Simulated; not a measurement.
## Geometry relaxation, with input and output: WO3 (part 1 of 3)

- system: WO3 (P4/ncc, 16 atoms in the cell)
- method: DFT, PBE, plane-wave PAW, default files, scalar-relativistic, frozen cores, no spin polarisation

Its volume is 1.04 times that of the source entry. It belongs to a series of runs on one base structure; here: volume scaled by 1.04, ions relaxed.

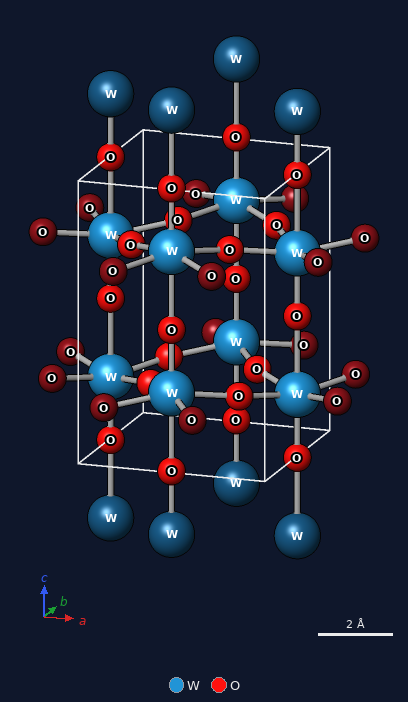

Figure 1. The input geometry (ball-and-stick view of the cell of the calculation, seen slightly off an axis; neighbours outside the cell are drawn fainter).

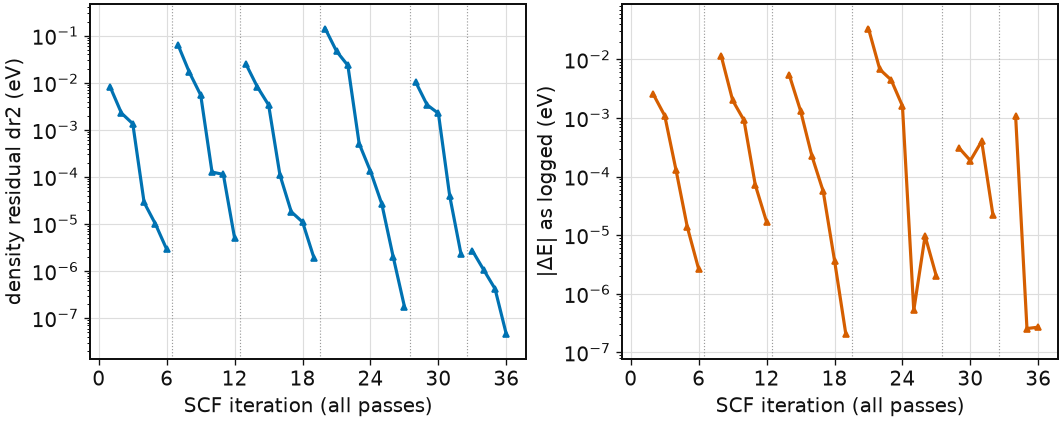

Figure 2. Convergence of the self-consistent field: density residual dr2 and size of the energy change against the SCF iteration. The dotted lines part the SCF passes of the relaxation: geometry steps, rejected trials and re-solves on a re-selected basis. The 6 passes take 4 to 8 iterations each, 36 in all.

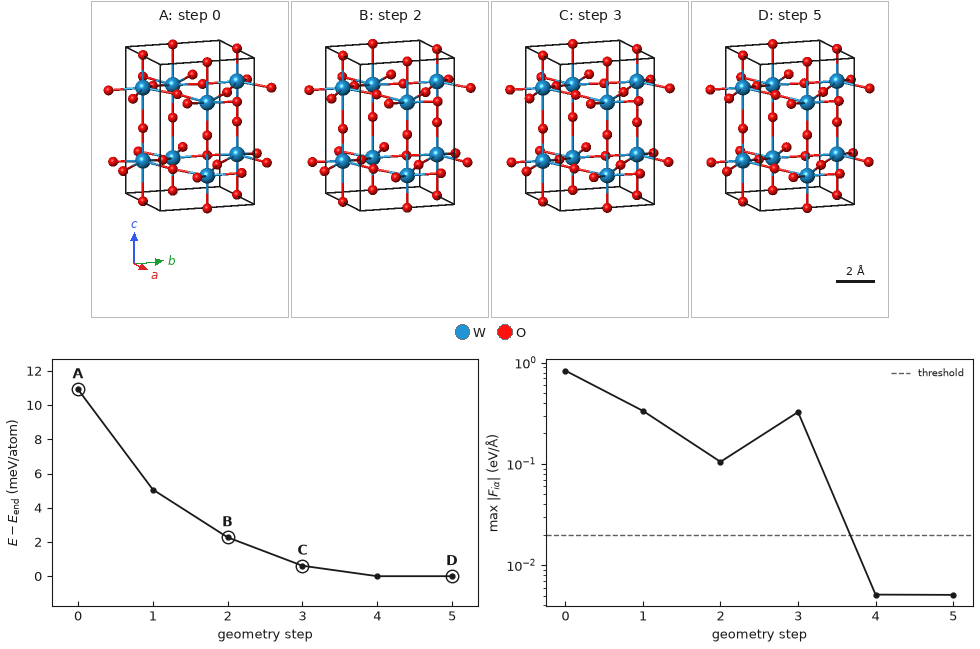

Figure 3. Frames of the relaxation (ball-and-stick view of the cell of the calculation, with bonded neighbours outside it, seen slightly off an axis) above the curves, on which the letters mark them (the first geometry is step 0 here and step 1 in the log).

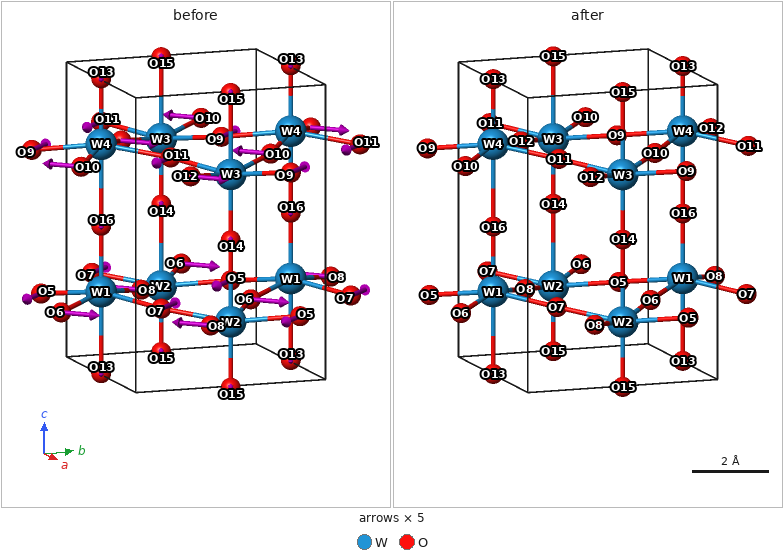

Figure 4. Before (left) and after (right) the relaxation, at one scale (ball-and-stick view of the cell of the calculation, with bonded neighbours outside it, seen slightly off an axis). The pink arrows give the displacements, magnified 5 times. The energy falls by 10.9 meV per atom in 5 geometry steps. Largest force component: 0.83 eV/Å at the start, 0.0051 eV/Å at the end. The largest moves, 0.23 Å, are those of 8 atoms (O5, O6, O7, O8 and others). W stays in place. The lattice vectors keep their values. Distances before and after: W1–O13 2.201 → 2.227 Å, W1–O16 1.782 → 1.756 Å, W1–O5 1.933 → 1.913 Å. Among the angles that change: W3–O9–W4 162.7° → 176.2°. The space group stays P4/ncc (No. 130). (Atoms are counted from 1 in the order of the input.)

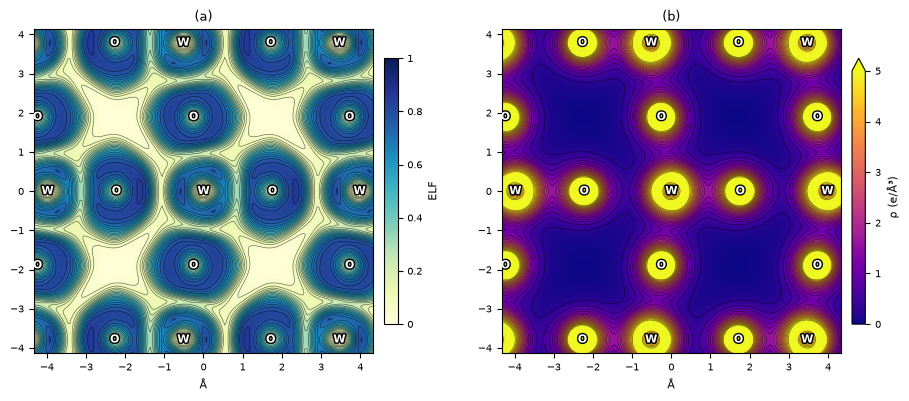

Figure 5. (a) electron localisation function; (b) valence charge density (pseudo) on the (110) plane of the conventional cell. The section cuts through W and O sites. W–O (1.76 Å): ρ is about 1.7 e/Å³ halfway; the ELF peaks at about 0.75 in the valence shell of O, 0.5 Å from its nucleus, and drops to about 0.30 between the two atoms. W–O (1.91 Å): the density is about 1.1 e/Å³ at the midpoint; the ELF peaks at about 0.80 in the valence shell of O, 0.6 Å from its nucleus, and drops to about 0.25 between the two atoms. Away from the nuclei the density in this plane falls to 0.02 e/Å³ at its lowest. The strong features right at W lie inside the PAW spheres (semicore, d or f shells) and say nothing about bonding. Core electrons are frozen (PAW), so the fields are smoothed inside the atomic spheres.

These pictures come from the run below.

### Input file
```yaml
crystal:
  lattice:
    - [5.3580935071, 0.0, 0.0]
    - [0.0, 5.3580935071, 0.0]
    - [0.0, 0.0, 7.9660671285]
  atoms:
    - { symbol: W, position: [0.5, 0.0, 0.2818498947] }
    - { symbol: W, position: [0.0, 0.5, 0.2181501053] }
    - { symbol: W, position: [0.0, 0.5, 0.7181501053] }
    - { symbol: W, position: [0.5, 0.0, 0.7818498947] }
    - { symbol: O, position: [0.2116640074, 0.7883359926, 0.25] }
    - { symbol: O, position: [0.7116640074, 0.7116640074, 0.25] }
    - { symbol: O, position: [0.7883359926, 0.2116640074, 0.25] }
    - { symbol: O, position: [0.2883359926, 0.2883359926, 0.25] }
    - { symbol: O, position: [0.2883359926, 0.7116640074, 0.75] }
    - { symbol: O, position: [0.7883359926, 0.7883359926, 0.75] }
    - { symbol: O, position: [0.7116640074, 0.2883359926, 0.75] }
    - { symbol: O, position: [0.2116640074, 0.2116640074, 0.75] }
    - { symbol: O, position: [0.5, 0.0, 0.0055895368] }
    - { symbol: O, position: [0.0, 0.5, 0.4944104632] }
    - { symbol: O, position: [0.0, 0.5, 0.9944104632] }
    - { symbol: O, position: [0.5, 0.0, 0.5055895368] }
kpoints:
  mp_grid: { grid: [5, 5, 3] }
scf:
  occupations: { method: fermi_dirac, width: 0.02 }
hamiltonian:
  xc: pbe
  pseudopotentials: { kind: paw, frozen_core: stored }
output:
  forces: true
  stress: true
  populations: true
  efg: { quadrupole_moments_barn: { O: -0.02558 } }
  write_density: true
  write_potential: true
  elf: true
  volumetric_format: npy
relax:
  f_tol: 0.02
  max_steps: 60
```

Launch command:
```bash
dft run input.yaml --threads 4 --pin off --max-ram 8192MiB --backend cpu --events-out ev --progress --plain --runs-dir out
```

### Log
```
Warning: output.stress: scf.convergence.dr2_threshold = 1e-7 eV (the SCF's general default) is looser than the 1.6e-9 eV advised for a printed stress (1e-10 eV for each atom of the cell: 16). What an SCF threshold leaves in a stress goes as its square root, and in the free energy as the threshold itself, and one threshold admits the most on a small cell: of the crystals measured, under no hybrid functional and no lock of the moments, on runs that ended without the residual-converged pass, on stresses that held no estimate of that error, the worst erred by over 100 MPa in a component at 1e-7 eV an atom and by under 5 at 1e-10. Every solve of this run answers to scf.convergence.dr2_threshold, and the tensor of one is reported: a single SCF on the reported geometry and on this run's grids (its basis.xc_grid and basis.ecutrho_ratio typed), with scf.convergence.dr2_threshold at 1.6e-9 eV or tighter, prints it and tightens no other solve. Else set scf.convergence.dr2_threshold to 1.6e-9 eV or tighter. The threshold is an SCF's pass mark: one that does not reach it within its budget of iterations ends unconverged, or closes short of it on a stop that the run arms, and scf.convergence.dr2_threshold's page says what that costs each kind of run
W: output.efg is read without spin–orbit coupling, which moves field gradients at and beside such atoms by some per cent and up to a factor of two; PAW files take it under magnetization.noncollinear and magnetization.spin_orbit
Engine: dft, x86_64-unknown-linux-gnu
Pseudopotentials: kind: paw
Pseudopotential: W, paw, valence charge 14, recommended cutoff 420 eV (normal), W.paw
Pseudopotential: O, paw, valence charge 6, recommended cutoff 420 eV (normal), O.paw
Functional definition: PBE
  parameter kappa = 0.804
  parameter beta = 0.06672455060314922
  exchange = pbe_x(kappa = kappa, mu = beta*pi^2/3)
  correlation = pbe_c(beta = beta)
Crystal: 16 atoms, lattice volume = 228.699 Å³
Basis set: ecut = 420 eV, 4411 PW (Γ), exchange–correlation on 72×72×108 points (8 copies of the dense FFT grid, shifted against one another)
Bands: 80, of which v1, the nominal top of the filled ones, is band 64 counted from 1 (63 counted from 0)
Symmetry: 16 space group operations
Space group: P4/ncc (ITA 130), of the structure as read, at distance tolerance 6.1e-5 Å
k-points: 12 of 75
Non-local potential: W, projectors of the file, l = 0: 3, l = 1: 2, l = 2: 2, l = 3: 1
Non-local potential: O, projectors of the file, l = 0: 2, l = 1: 2, l = 2: 1
PAW form: soft (Blöchl's): semilocal exchange-correlation on the pseudo side does not see the compensation charge
PAW one-centre angular grid: W, 590 points (default); XC on 64 Gauss nodes
PAW one-centre angular grid: O, 110 points (default); XC on 64 Gauss nodes
Initial density: superposition of atomic densities (neutral atoms: chi_scale 0, normalization atom), corrected by the library's trained network
Initial wavefunctions: pseudopotential atomic-orbital guess
Functional: x = pbe(κ = 0.804, μ = 0.2195149727645171), c = pbe(β = 0.06672455060314922)
SCF iter   1: F=—  HF=-48353.367020 eV  |F-HF|=—  |Δ(HF+E_count)|=         —  Δρ=2.82e-3  dr2=8.19e-3  ethr=1.77e-3  ⟨swp⟩=6.0  Hψ=3603  notcnv=0  defer=52
preconditioner: auto → Resta (q_TF=auto, 2.477 Å⁻¹)  ε∞=5.9  [insulator: Δε(μ)=1.011 eV  Ē_g=10.923 eV  σ=0.020 eV  W_gap=1.00  n_scr=58 (ndim 8)  ℏωp=24.1 eV  f_vac=0.189  D(μ)=0.00/eV (n_scr^D=0)  ε∞_Penn≈5.9]
SCF iter   2: F=—  HF=-48353.369531 eV  |F-HF|=—  |Δ(HF+E_count)|=   2.51e-3  Δρ=1.60e-3  dr2=2.27e-3  ethr=6.40e-6  ⟨swp⟩=2.0  Hψ=1836  notcnv=0  defer=70
SCF iter   3: F=—  HF=-48353.370617 eV  |F-HF|=—  |Δ(HF+E_count)|=   1.09e-3  Δρ=7.91e-4  dr2=1.35e-3  ethr=1.77e-6  ⟨swp⟩=2.0  Hψ=1389  notcnv=0  defer=70
SCF iter   4: F=—  HF=-48353.370489 eV  |F-HF|=—  |Δ(HF+E_count)|=   1.28e-4  Δρ=1.37e-4  dr2=2.87e-5  ethr=1.06e-6  ⟨swp⟩=2.0  Hψ=1262  notcnv=0  defer=70
SCF iter   5: F=—  HF=-48353.370502 eV  |F-HF|=—  |Δ(HF+E_count)|=   1.36e-5  Δρ=6.65e-5  dr2=1.00e-5  ethr=2.24e-8  ⟨swp⟩=2.0  Hψ=1367  notcnv=0  defer=70
SCF iter   6: F=-48353.370503 eV  HF=-48353.370505 eV  |F-HF|=1.48e-6  |Δ(HF+E_count)|=   2.62e-6  Δρ=4.07e-5  dr2=2.88e-6  ethr=7.81e-9  ⟨swp⟩=10.8  Hψ=7199  notcnv=0
SCF 1 converged in 6 iterations: F = -48353.370503 eV  dr2 = 2.88e-6
  Residual-converged pass: ⟨swp⟩=1.0  Hψ=1008  notcnv=0  max |occ|·‖R‖ = 7.0e-9 eV (tolerance 1.0e-8 eV)  dr2=2.88e-6  dr2_onsite=2.52e-7  max |Δocc| = 1.9e-20
  greatest PAW one-centre occupation: 1.000 electrons in one spin orbital (limit 2), on the W atom at site 3 (counted from 0), in its partial waves of l = 0
relax step   1: F+E_penalty+E_count = -48353.37050331 eV  Δ(F+E_penalty+E_count) = +0.000e0 eV  max|allowed force component| = 8.345e-1 eV/Å  Δτ_max = 0.0000 Å  (6 SCF iters, dr2 threshold 1.00e-5 eV, accepted)
Initial density: handed on by an earlier stage of this run
Initial wavefunctions: those handed on with the density
iter 1 solved again at ethr=4.83e-5 eV; its pass at ethr=3.10e-3 eV (dr2=6.18e-2 eV) is discarded
SCF iter   1: F=—  HF=-48353.478259 eV  |F-HF|=—  |Δ(HF+E_count)|=         —  Δρ=6.06e-3  dr2=6.36e-2  ethr=4.83e-5  ⟨swp⟩=1.8  Hψ=2859  notcnv=0  defer=129
preconditioner: auto → Resta (q_TF=auto, 2.477 Å⁻¹)  ε∞=5.8  [insulator: Δε(μ)=0.931 eV  Ē_g=11.029 eV  σ=0.020 eV  W_gap=1.00  n_scr=58 (ndim 8)  ℏωp=24.1 eV  f_vac=0.194  D(μ)=0.00/eV (n_scr^D=0)  ε∞_Penn≈5.8]
SCF iter   2: F=—  HF=-48353.467027 eV  |F-HF|=—  |Δ(HF+E_count)|=   1.12e-2  Δρ=3.30e-3  dr2=1.67e-2  ethr=4.83e-5  ⟨swp⟩=2.0  Hψ=1304  notcnv=0  defer=129
SCF iter   3: F=—  HF=-48353.465036 eV  |F-HF|=—  |Δ(HF+E_count)|=   1.99e-3  Δρ=1.74e-3  dr2=5.49e-3  ethr=1.31e-5  ⟨swp⟩=2.0  Hψ=1429  notcnv=0  defer=129
SCF iter   4: F=—  HF=-48353.464124 eV  |F-HF|=—  |Δ(HF+E_count)|=   9.12e-4  Δρ=2.68e-4  dr2=1.27e-4  ethr=4.29e-6  ⟨swp⟩=2.1  Hψ=1233  notcnv=0  defer=129
SCF iter   5: F=—  HF=-48353.464196 eV  |F-HF|=—  |Δ(HF+E_count)|=   7.18e-5  Δρ=2.27e-4  dr2=1.13e-4  ethr=9.91e-8  ⟨swp⟩=2.0  Hψ=1563  notcnv=0  defer=129
SCF iter   6: F=-48353.464183 eV  HF=-48353.464179 eV  |F-HF|=3.66e-6  |Δ(HF+E_count)|=   1.68e-5  Δρ=4.89e-5  dr2=4.95e-6  ethr=3.40e-8  ⟨swp⟩=8.8  Hψ=7427  notcnv=0
SCF 2 converged in 6 iterations: F = -48353.464183 eV  dr2 = 4.95e-6
relax step   2: F+E_penalty+E_count = -48353.46418309 eV  Δ(F+E_penalty+E_count) = -9.368e-2 eV  max|allowed force component| = 3.344e-1 eV/Å  Δτ_max = 0.0382 Å  (6 SCF iters, dr2 threshold 4.35e-5 eV, accepted)
```

Time and hardware: the run behind this (16 atoms in its input) needed 6.6 s of wall time on 4 threads of AMD EPYC 9R45 (Zen 5), with a peak memory of 0.84 GiB. The host was shared with other jobs. The program was a development build.
